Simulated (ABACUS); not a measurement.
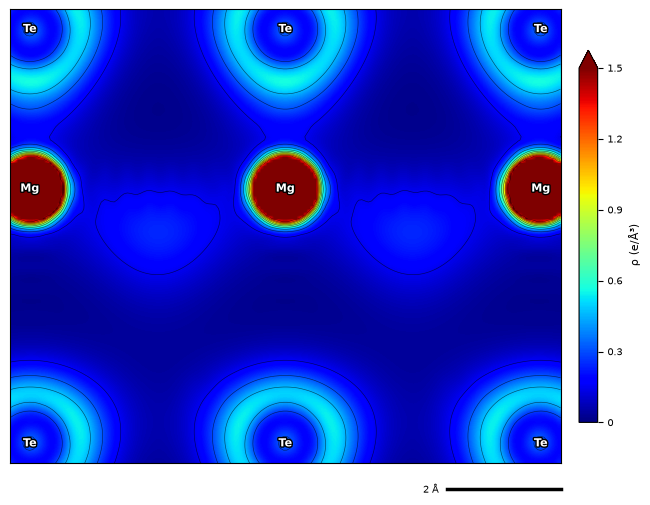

Figure. MgTe. Valence pseudo-density on the (100) plane of the conventional cell.

Space group P6₃mc; computed pressure about 2 GPa in this cell.

Level of theory: Kohn-Sham DFT of a periodic cell, PBE, GBRV ultrasoft 1.5 PBE in ABACUS.

In a pseudopotential calculation such maps are meaningful between the atoms, not at the nuclei.

> What does the map show?

- The plane passes through Te and Mg nuclei.
- Mg–Te (2.82 Å): ρ is about 0.3 e/Å³ halfway, with its minimum of 0.19 e/Å³ about 1.1 Å from Mg.
- Between the atoms the lowest density in this plane is 0.02 e/Å³.

> Does the calculation give a band gap?

It is gapped, with a Kohn–Sham gap of 2.6 eV on the k-point mesh, an upper bound to the gap of this method.

The PBE single point behind this (4 atoms in its input) needed 55 s (wall time) on 4 MPI ranks of Intel Xeon Platinum 8375C (Ice Lake). Launch command: `OMP_NUM_THREADS=1 mpirun -np 4 abacus > log`. The host was shared with other jobs.
